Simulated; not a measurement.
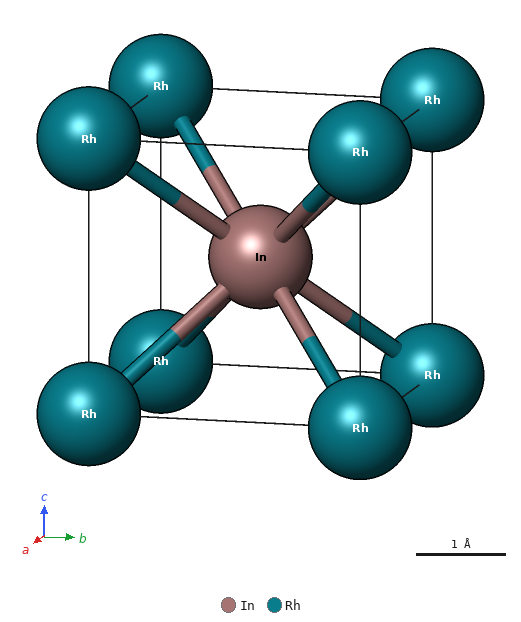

The input geometry (ball-and-stick view of the cell of the calculation, seen slightly off an axis). An atom can appear more than once, as a periodic image. Near neighbours in the periodic cell (some may lie outside the picture): In has 8 Rh at 2.74 Å; Rh has 8 In at 2.74 Å.

**Elastic-constant calculation of InRh**

- system: InRh (Pm-3m, 2 atoms in the cell)
- method: DFT, LDA, PAW with the program's default frozen-core files, scalar-relativistic; elastic constants from stresses of strained cells, no spin polarisation

The structure derives from an entry of the Crystallography Open Database. It belongs to a series of runs on one base structure; here: ions clamped, PAW files.

## The program's output
```
Engine: dft, aarch64-unknown-linux-gnu
Pseudopotentials: kind: paw
Pseudopotential: In, paw, valence charge 13, recommended cutoff 420 eV (normal), In.paw
Pseudopotential: Rh, paw, valence charge 17, recommended cutoff 420 eV (normal), Rh.paw
Functional definition: SPW92
  exchange = slater_x
  correlation = pw_c
Crystal: 2 atoms, lattice volume = 31.578 Å³
Basis set: ecut = 420 eV, 619 PW (Γ)
Bands: 19, of which v1, the nominal top of the filled ones, is band 15 counted from 1 (14 counted from 0)
Symmetry: 48 space group operations
Space group: Pm-3m (ITA 221), of the structure as read, at distance tolerance 3.2e-5 Å
k-points: 120 of 2744
Non-local potential: In, projectors of the file, l = 0: 2, l = 1: 2, l = 2: 2, l = 3: 2
Non-local potential: Rh, projectors of the file, l = 0: 3, l = 1: 2, l = 2: 2, l = 3: 1
PAW form: soft (Blöchl's): semilocal exchange-correlation on the pseudo side does not see the compensation charge
PAW frozen core: In, regenerated for the run's functional, and the local potential with it (the file was generated under x = pbe(κ = 0.804, μ = 0.2195149727645171), c = pbe(β = 0.06672455060314922))
PAW frozen core: Rh, regenerated for the run's functional, and the local potential with it (the file was generated under x = pbe(κ = 0.804, μ = 0.2195149727645171), c = pbe(β = 0.06672455060314922))
PAW one-centre angular grid: In, 590 points (default); XC on 64 Gauss nodes
PAW one-centre angular grid: Rh, 590 points (default); XC on 64 Gauss nodes
Initial density: superposition of atomic densities (neutral atoms: chi_scale 0, normalization atom), corrected by the library's trained network
Initial wavefunctions: pseudopotential atomic-orbital guess
Functional: x = slater, c = lda
SCF iter   1: F=—  HF=-11736.730584 eV  |F-HF|=—  |Δ(HF+E_count)|=         —  Δρ=1.38e-2  dr2=5.95e-2  ethr=1.77e-3  ⟨swp⟩=5.6  Hψ=9856  notcnv=0
preconditioner: auto → none  [metal: Δε(μ)=0.034 eV  Ē_g=13.849 eV  σ=0.100 eV  W_gap=0.08  n_scr=6 (ndim 8)  ℏωp=31.0 eV  f_vac=0.000  D(μ)=1.03/eV (n_scr^D=6)  sad-step TF]
SCF iter   2: F=—  HF=-11736.721470 eV  |F-HF|=—  |Δ(HF+E_count)|=   9.11e-3  Δρ=7.66e-3  dr2=2.24e-2  ethr=1.98e-4  ⟨swp⟩=1.0  Hψ=3242  notcnv=0
SCF iter   3: F=—  HF=-11736.716543 eV  |F-HF|=—  |Δ(HF+E_count)|=   4.93e-3  Δρ=1.71e-3  dr2=5.91e-4  ethr=7.47e-5  ⟨swp⟩=2.0  Hψ=2710  notcnv=0
SCF iter   4: F=—  HF=-11736.716299 eV  |F-HF|=—  |Δ(HF+E_count)|=   2.44e-4  Δρ=2.43e-4  dr2=1.70e-5  ethr=1.97e-6  ⟨swp⟩=2.0  Hψ=3070  notcnv=0
SCF iter   5: F=—  HF=-11736.716294 eV  |F-HF|=—  |Δ(HF+E_count)|=   4.65e-6  Δρ=5.94e-5  dr2=4.48e-7  ethr=5.65e-8  ⟨swp⟩=2.0  Hψ=2942  notcnv=0
SCF iter   6: F=—  HF=-11736.716294 eV  |F-HF|=—  |Δ(HF+E_count)|=   3.02e-7  Δρ=7.71e-6  dr2=8.36e-9  ethr=1.49e-9  ⟨swp⟩=2.0  Hψ=3633  notcnv=0
SCF iter   7: F=—  HF=-11736.716294 eV  |F-HF|=—  |Δ(HF+E_count)|=  7.02e-10  Δρ=8.67e-7  dr2=6.68e-11  ethr=2.79e-11  ⟨swp⟩=2.2  Hψ=3828  notcnv=0
SCF iter   8: F=—  HF=-11736.716294 eV  |F-HF|=—  |Δ(HF+E_count)|=  1.46e-11  Δρ=1.64e-7  dr2=1.85e-12  ethr=2.23e-13 (applied; sched 1.00e-12)  ⟨swp⟩=2.3  Hψ=3590  notcnv=0
SCF iter   9: F=-11736.716294 eV  HF=-11736.716294 eV  |F-HF|=0.00e0  |Δ(HF+E_count)|=  3.64e-12  Δρ=9.18e-9  dr2=6.81e-15  ethr=1.00e-12  ⟨swp⟩=4.4  Hψ=8392  notcnv=0
SCF 1 converged in 9 iterations: F = -11736.716294 eV  dr2 = 6.81e-15
  greatest PAW one-centre occupation: 1.000 electrons in one spin orbital (limit 2), on the Rh atom at site 1 (counted from 0), in its partial waves of l = 0
Crystal: 2 atoms, lattice volume = 31.483 Å³
Symmetry: 16 space group operations
k-points: 288 of 2744
Initial density: handed on by an earlier stage of this run
Initial wavefunctions: those handed on with the density
iter 1 solved again at ethr=2.66e-7 eV; its pass at ethr=3.10e-3 eV (dr2=7.99e-5 eV) is discarded
SCF iter   1: F=—  HF=-11736.716110 eV  |F-HF|=—  |Δ(HF+E_count)|=         —  Δρ=5.81e-4  dr2=4.37e-5  ethr=2.66e-7  ⟨swp⟩=2.2  Hψ=29308  notcnv=0
preconditioner: auto → none  [metal: Δε(μ)=0.001 eV  Ē_g=13.910 eV  σ=0.100 eV  W_gap=0.00  n_scr=6 (ndim 8)  ℏωp=31.0 eV  f_vac=0.000  D(μ)=1.04/eV (n_scr^D=6)]
SCF iter   2: F=—  HF=-11736.716103 eV  |F-HF|=—  |Δ(HF+E_count)|=   7.79e-6  Δρ=2.15e-4  dr2=3.81e-6  ethr=1.46e-7  ⟨swp⟩=2.1  Hψ=7001  notcnv=0
SCF iter   3: F=—  HF=-11736.716101 eV  |F-HF|=—  |Δ(HF+E_count)|=   1.44e-6  Δρ=4.53e-5  dr2=2.18e-7  ethr=1.27e-8  ⟨swp⟩=1.9  Hψ=7569  notcnv=0
SCF iter   4: F=—  HF=-11736.716100 eV  |F-HF|=—  |Δ(HF+E_count)|=   1.35e-6  Δρ=6.51e-6  dr2=4.55e-9  ethr=7.26e-10  ⟨swp⟩=2.2  Hψ=8708  notcnv=0
SCF iter   5: F=—  HF=-11736.716100 eV  |F-HF|=—  |Δ(HF+E_count)|=  7.15e-10  Δρ=1.30e-6  dr2=2.28e-10  ethr=1.52e-11  ⟨swp⟩=2.0  Hψ=8651  notcnv=0
SCF iter   6: F=—  HF=-11736.716100 eV  |F-HF|=—  |Δ(HF+E_count)|=  7.28e-12  Δρ=3.13e-7  dr2=7.24e-12  ethr=7.62e-13 (applied; sched 1.00e-12)  ⟨swp⟩=2.5  Hψ=8920  notcnv=0
SCF iter   7: F=—  HF=-11736.716100 eV  |F-HF|=—  |Δ(HF+E_count)|=  9.09e-12  Δρ=5.51e-8  dr2=3.15e-13  ethr=2.41e-14 (applied; sched 1.00e-12)  ⟨swp⟩=2.5  Hψ=8625  notcnv=0
SCF iter   8: F=-11736.716100 eV  HF=-11736.716100 eV  |F-HF|=3.64e-12  |Δ(HF+E_count)|=  1.82e-12  Δρ=7.59e-9  dr2=7.21e-15  ethr=1.00e-12  ⟨swp⟩=4.0  Hψ=17672  notcnv=0
SCF 2 converged in 8 iterations: F = -11736.716100 eV  dr2 = 7.21e-15
Crystal: 2 atoms, lattice volume = 31.673 Å³
iter 1 solved again at ethr=1.48e-10 eV; its pass at ethr=3.10e-3 eV (dr2=4.45e-8 eV) is discarded
SCF iter   1: F=—  HF=-11736.716159 eV  |F-HF|=—  |Δ(HF+E_count)|=         —  Δρ=1.79e-5  dr2=4.34e-8  ethr=1.48e-10  ⟨swp⟩=2.8  Hψ=30148  notcnv=0
preconditioner: auto → none  [metal: Δε(μ)=0.007 eV  Ē_g=13.862 eV  σ=0.100 eV  W_gap=0.02  n_scr=6 (ndim 8)  ℏωp=30.9 eV  f_vac=0.000  D(μ)=1.05/eV (n_scr^D=6)]
SCF iter   2: F=—  HF=-11736.716159 eV  |F-HF|=—  |Δ(HF+E_count)|=   1.38e-8  Δρ=4.05e-6  dr2=1.10e-9  ethr=1.45e-10  ⟨swp⟩=2.7  Hψ=9348  notcnv=0
SCF iter   3: F=—  HF=-11736.716159 eV  |F-HF|=—  |Δ(HF+E_count)|=  2.35e-10  Δρ=1.16e-6  dr2=5.67e-11  ethr=3.68e-12  ⟨swp⟩=1.5  Hψ=5971  notcnv=0
SCF iter   4: F=—  HF=-11736.716159 eV  |F-HF|=—  |Δ(HF+E_count)|=  3.64e-12  Δρ=8.73e-8  dr2=9.63e-13  ethr=1.89e-13 (applied; sched 1.00e-12)  ⟨swp⟩=2.3  Hψ=8938  notcnv=0
SCF iter   5: F=-11736.716159 eV  HF=-11736.716159 eV  |F-HF|=0.00e0  |Δ(HF+E_count)|=  1.82e-12  Δρ=2.11e-8  dr2=4.53e-14  ethr=1.00e-12  ⟨swp⟩=4.1  Hψ=18830  notcnv=0
SCF 3 converged in 5 iterations: F = -11736.716159 eV  dr2 = 4.53e-14
Symmetry: 8 space group operations
k-points: 456 of 2744
iter 1 solved again at ethr=3.58e-8 eV; its pass at ethr=3.10e-3 eV (dr2=1.08e-5 eV) is discarded
SCF iter   1: F=—  HF=-11736.716213 eV  |F-HF|=—  |Δ(HF+E_count)|=         —  Δρ=2.45e-4  dr2=4.69e-6  ethr=3.58e-8  ⟨swp⟩=3.4  Hψ=51075  notcnv=0
preconditioner: auto → none  [metal: Δε(μ)=0.055 eV  Ē_g=13.884 eV  σ=0.100 eV  W_gap=0.14  n_scr=6 (ndim 8)  ℏωp=31.0 eV  f_vac=0.000  D(μ)=1.05/eV (n_scr^D=6)]
SCF iter   2: F=—  HF=-11736.716212 eV  |F-HF|=—  |Δ(HF+E_count)|=   1.05e-6  Δρ=1.09e-4  dr2=8.45e-7  ethr=1.56e-8  ⟨swp⟩=1.0  Hψ=8664  notcnv=0
SCF iter   3: F=—  HF=-11736.716211 eV  |F-HF|=—  |Δ(HF+E_count)|=   1.25e-6  Δρ=6.68e-6  dr2=2.09e-9  ethr=2.82e-9  ⟨swp⟩=1.9  Hψ=14470  notcnv=0
SCF iter   4: F=—  HF=-11736.716211 eV  |F-HF|=—  |Δ(HF+E_count)|=  4.18e-10  Δρ=5.16e-7  dr2=6.48e-11  ethr=6.98e-12  ⟨swp⟩=2.5  Hψ=15267  notcnv=0
SCF iter   5: F=—  HF=-11736.716211 eV  |F-HF|=—  |Δ(HF+E_count)|=  1.82e-11  Δρ=1.36e-7  dr2=4.02e-12  ethr=2.16e-13 (applied; sched 1.00e-12)  ⟨swp⟩=2.0  Hψ=13526  notcnv=0
SCF iter   6: F=—  HF=-11736.716211 eV  |F-HF|=—  |Δ(HF+E_count)|=    0.00e0  Δρ=3.05e-8  dr2=1.11e-13  ethr=1.34e-14 (applied; sched 1.00e-12)  ⟨swp⟩=2.0  Hψ=11133  notcnv=0
SCF iter   7: F=-11736.716211 eV  HF=-11736.716211 eV  |F-HF|=3.64e-12  |Δ(HF+E_count)|=    0.00e0  Δρ=5.55e-9  dr2=5.37e-15  ethr=1.00e-12  ⟨swp⟩=4.0  Hψ=26961  notcnv=0
SCF 4 converged in 7 iterations: F = -11736.716211 eV  dr2 = 5.37e-15
iter 1 solved again at ethr=5.89e-12 eV; its pass at ethr=3.10e-3 eV (dr2=1.77e-9 eV) is discarded
SCF iter   1: F=—  HF=-11736.716211 eV  |F-HF|=—  |Δ(HF+E_count)|=         —  Δρ=3.14e-6  dr2=1.61e-9  ethr=5.89e-12  ⟨swp⟩=3.1  Hψ=50190  notcnv=0
SCF iter   2: F=—  HF=-11736.716211 eV  |F-HF|=—  |Δ(HF+E_count)|=  3.60e-10  Δρ=1.26e-6  dr2=1.32e-10  ethr=5.36e-12  ⟨swp⟩=2.2  Hψ=11902  notcnv=0
SCF iter   3: F=—  HF=-11736.716211 eV  |F-HF|=—  |Δ(HF+E_count)|=  2.18e-11  Δρ=2.99e-7  dr2=7.02e-12  ethr=4.39e-13 (applied; sched 1.00e-12)  ⟨swp⟩=1.0  Hψ=8667  notcnv=0
SCF iter   4: F=-11736.716211 eV  HF=-11736.716211 eV  |F-HF|=3.64e-12  |Δ(HF+E_count)|=  1.82e-12  Δρ=2.07e-8  dr2=4.84e-14  ethr=1.00e-12  ⟨swp⟩=3.4  Hψ=37844  notcnv=0
SCF 5 converged in 4 iterations: F = -11736.716211 eV  dr2 = 4.84e-14
SCF converged after 9 iterations
Free energy (F): -11736.716294 eV
Harris-Foulkes:  -11736.716294 eV  (|F-HF|=0.00e0)
Internal energy: -11736.682980 eV  (E = F + TS)
E sigma→0 (E₀):  -11736.699637 eV
Entropy (-TS):   -0.033314 eV (-16.657 meV/atom)
Fermi energy:    18.607027 eV
--- Per-component energies (eV) ---
  E_band       = -62.217663
  E_kinetic    = 825.424149
  E_local      = -2564.734609  (includes V_loc(G=0)·N_el)
  E_nonlocal   = 734.186908
  E_hartree    = 953.950357
  E_xc         = -436.081413
  E_vxc        = -381.895706  (∫ρ·V_xc dr)
  E_paw        = -7482.896610  (= ΣΔE_a)
  E_vpaw       = -583.099900  (= ΣTr[D̂ρ^β])
  E_aug_tail   = 0.000777  (compensation charges beyond the density's cutoff)
  E_ewald      = -3767.439560
  E_core_change = 0.907019  (= ΣΔE_core)
  E_smearing   = -0.033314  (= −TS)
  E_closure    = -0.000000  (closes the sum)
  Σ components = -11736.716294   (vs F -11736.716294, Δ=0.00e0)
--- Forces (eV/Å), atoms counted from 1 ---
  atom   1  In     0.00000000    -0.00000000     0.00000000
  atom   2  Rh    -0.00000000     0.00000000     0.00000000
  max |Σ_I F_I| component: 2.01e-29 eV/Å
--- Stress (GPa, compression-positive) ---
        0.046933      -0.000000       0.000000
       -0.000000       0.046933       0.000000
        0.000000       0.000000       0.046933
  P = ⅓ Tr σ = 0.0469 GPa (0.469 kbar)
--- Band table (eV; the first three rows and the last of 120) ---
  k-point 0: bands = ["-59.4759", "-27.4572", "-27.4572", "-27.4572", "3.5853", "3.5853", "4.1437", "4.1437", "4.1437", "7.8283", "15.0816", "15.0816", "17.3576", "17.3576", "17.3576", "23.2159", "23.2159", "23.2159", "29.8979"]
  k-point 1: bands = ["-59.4757", "-27.4611", "-27.4570", "-27.4570", "3.5899", "3.6091", "4.1371", "4.1371", "4.1461", "7.9185", "15.0794", "15.0958", "17.2536", "17.2536", "17.3508", "22.6893", "23.4300", "23.4300", "30.1316"]
  k-point 2: bands = ["-59.4750", "-27.4721", "-27.4562", "-27.4562", "3.6030", "3.6755", "4.1187", "4.1187", "4.1531", "8.1885", "15.0733", "15.1120", "16.9887", "16.9887", "17.3316", "21.5312", "24.0255", "24.0255", "30.1974"]
  k-point 119: bands = ["-59.4627", "-27.5201", "-27.5201", "-27.5201", "3.7929", "3.7929", "3.7929", "4.4443", "4.4443", "13.6112", "13.6112", "13.6112", "18.1455", "18.1455", "18.8589", "23.0367", "23.0367", "23.0367", "24.4911"]
--- Elastic constants: 2 strain directions × 2 members + reference (group order 48) ---
  dense FFT box of the reference and of every strained cell: 24×24×24
  strains applied: 11, 23; error gains: componentwise 1.00 (the most a stress slope's error grows in a printed constant), spectral 1.73 (1 for all six strains in a standard setting)
  C = ∂σ_k/∂η_j (tension-positive GPa; Voigt order 11 22 33 23 13 12):
       185.485    191.726    191.726     -0.000     -0.000     -0.000
       191.726    185.485    191.726     -0.000     -0.000     -0.000
       191.726    191.726    185.485     -0.000     -0.000     -0.000
        -0.000     -0.000     -0.000     94.323      0.000      0.000
         0.000      0.000     -0.000      0.000     94.323      0.000
        -0.000     -0.000     -0.000      0.000      0.000     94.323
  reference stress σ⁰ (GPa):     -0.047     -0.047     -0.047     -0.000     -0.000      0.000
  C* (energy form; C + prestress term) asymmetry max|C*_kj − C*_jk| = 5.684e-14 GPa — a small one proves nothing (zero by symmetry where the batch's group is 432, −43m or m−3m); a large one is finite-difference/SCF noise where every solve meets its electron count
  moduli (Voigt/Reuss/Hill, GPa): K = 189.65/189.65/189.65   G = 55.35/-8.21/23.57   E = 67.89   ν = 0.440
  mechanically stable: NO (min eigenvalue of sym C = -6.24 GPa)
  strain η (Voigt 11):  stress-route row diagonal C_11 = 185.48 GPa, energy-path curvature d²(F+E_count+ΔE)/dδ²/Ω₀ = 185.40 GPa
         δ    σ_11 (GPa)             F (eV)   n_scf  n_hpsi   n_pw
    -3.000e-3      -0.6151      -11736.7160997       8  101862    628
     3.000e-3       0.4978      -11736.7161590       5   78619    636
  strain η (Voigt 23):  stress-route row diagonal C_44 = 94.32 GPa, energy-path curvature d²(F+E_count+ΔE)/dδ²/Ω₀ = 94.35 GPa
         δ    σ_23 (GPa)             F (eV)   n_scf  n_hpsi   n_pw
    -3.000e-3      -0.2830      -11736.7162108       7  149634    632
     3.000e-3       0.2830      -11736.7162108       4  117101    632
```

## File elastic.tsv
```
# convention: tension-positive GPa; Voigt order 11 22 33 23 13 12; engineering shear strains; stresses and constants hold the Pulay correction, whose part of sigma0, of c and of each member's stress the lines and columns named pulay_correction_..._gpa give (of
# sigma0_gpa = -4.6933007289e-2 -4.6933007289e-2 -4.6933007289e-2 -0.0000000000e0 -0.0000000000e0 2.7793334197e-16
# pulay_correction_sigma0_gpa = -7.4628835694e-2 -7.4628835694e-2 -7.4628835694e-2 -0.0000000000e0 -0.0000000000e0 2.2618273272e-20
# c_energy_asymmetry_gpa = 5.6843418861e-14
# group_order = 48
# error_gain_componentwise = 1.0000000000e0	error_gain_spectral = 1.7320508076e0
# k_voigt_gpa = 1.8964587725e2	k_reuss_gpa = 1.8964587725e2	k_hill_gpa = 1.8964587725e2
# g_voigt_gpa = 5.5345375886e1	g_reuss_gpa = -8.2092095883e0	g_hill_gpa = 2.3568083149e1
# youngs_gpa = 6.7891848506e1	poisson = 4.4033454221e-1
# min_eigenvalue_gpa = -6.2414402853e0	stable = false
# k	c_k1_gpa	c_k2_gpa	c_k3_gpa	c_k4_gpa	c_k5_gpa	c_k6_gpa	c_energy_k1_gpa	c_energy_k2_gpa	c_energy_k3_gpa	c_energy_k4_gpa	c_energy_k5_gpa	c_energy_k6_gpa	pulay_correction_c_k1_gpa	pulay_correction_c_k2_gpa	pulay_correction_c_k3_gpa	pulay_correction_c_k4_gpa	pu
```

This output came from the following input.

## Input file
```yaml
crystal:
  lattice:
    - [3.16078329391, 0.0, 0.0]
    - [0.0, 3.16078329391, 0.0]
    - [0.0, 0.0, 3.16078329391]
  atoms:
    - { symbol: In, position: [0.5, 0.5, 0.5] }
    - { symbol: Rh, position: [0.0, 0.0, 0.0] }
kpoints:
  mp_grid: { grid: [14, 14, 14] }
scf:
  occupations: { method: fermi_dirac, width: 0.1 }
hamiltonian:
  xc: lda
  pseudopotentials: { kind: paw }
elastic:
  mode: clamped_ion
  stencil: two_point
  amplitude: 0.003
```

Command:
```bash
dft run input.yaml --threads 1 --pin off --max-ram 2560MiB --backend cpu --events-out ev --progress --plain --runs-dir out
```

## Results in brief

```csv
quantity,value
outcome,converged
space group (tolerance 0.01 Å),Pm-3m (221)
electrons treated,30
free energy,−11736.7163 eV
Fermi energy,18.607 eV
pressure,0.05 GPa
largest force (length of the vector),under 0.001 eV/Å
hardware,"1 thread of Arm Neoverse N1, 24 GiB of memory available, shared host"
wall time,82 s
peak memory,0.51 GiB
```
